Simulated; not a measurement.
RbCaH3

Input

```
crystal:
  lattice:
    - [4.5402975547, 0.0, -0.1248581828]
    - [0.0, 4.5402975547, 0.0]
    - [-0.1248581828, 0.0, 4.5402975547]
  atoms:
    - { symbol: Rb, position: [0.0, 0.0, 0.0] }
    - { symbol: Ca, position: [0.5, 0.5, 0.5] }
    - { symbol: H, position: [0.0, 0.5, 0.5] }
    - { symbol: H, position: [0.5, 0.0, 0.5] }
    - { symbol: H, position: [0.5, 0.5, 0.0] }
basis:
  ecutwfc: 520.0
kpoints:
  mp_grid: { grid: [6, 6, 6] }
hamiltonian:
  xc: pbe
scf:
  occupations: { method: gaussian, width: 0.05 }
output:
  forces: true
  stress: true
  eigenvalues: true
  write_density: true
  write_potential: true
  elf: true
  volumetric_format: npy
```

Run with:

```sh
dft run input.yaml --threads 1 --pin off --max-ram 2048MiB --backend cpu --events-out ev --progress --plain --runs-dir out
```

Below, planes, directions and counts refer to the conventional cell (a = 6.24 Å, b = 6.60 Å, c = 4.54 Å, α = 90.00°, β = 90.00°, γ = 90.00°).

Space group Cmmm; changed on purpose from its base cell (engineering shear strain xz -0.0550, normal strain along z +0.0000).

All numbers below come from an electronic-structure code, DFT PBE, scalar-relativistic, plane waves, PAW.

What can the converged valence pseudo-density and electron localisation function tell about the bonding?

Ca–H (2.27 Å): ρ at the midpoint is about 0.23 e/Å³; the ELF climbs to about 1 towards the hydrogen; an ionic contact to a hydride ion.
Rb–H (3.12 Å): the density is about 0.06 e/Å³ at the midpoint; the ELF climbs to about 1 towards the hydrogen.

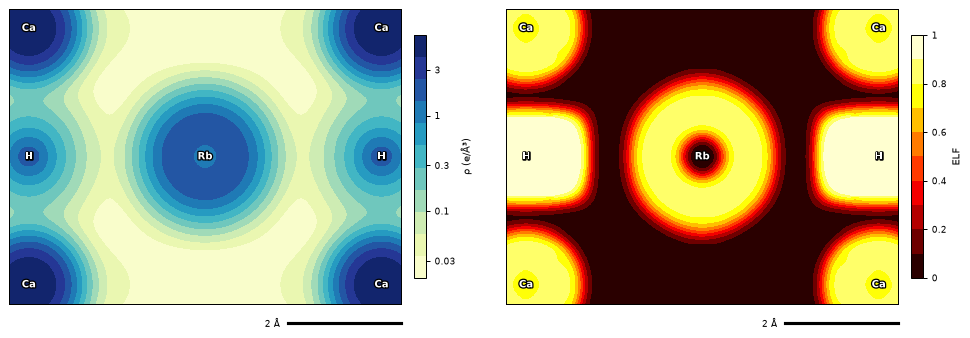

Computed valence pseudo-density and electron localisation function on the (010) plane of the conventional cell, in this order. 

In a PAW calculation such maps are meaningful between the atoms, not at the nuclei.

The PBE single point behind this (5 atoms in its input) needed 9.2 s of wall time on one thread of Arm Neoverse V1, with a peak memory of 0.38 GiB. The host was shared, and the program was a development build.
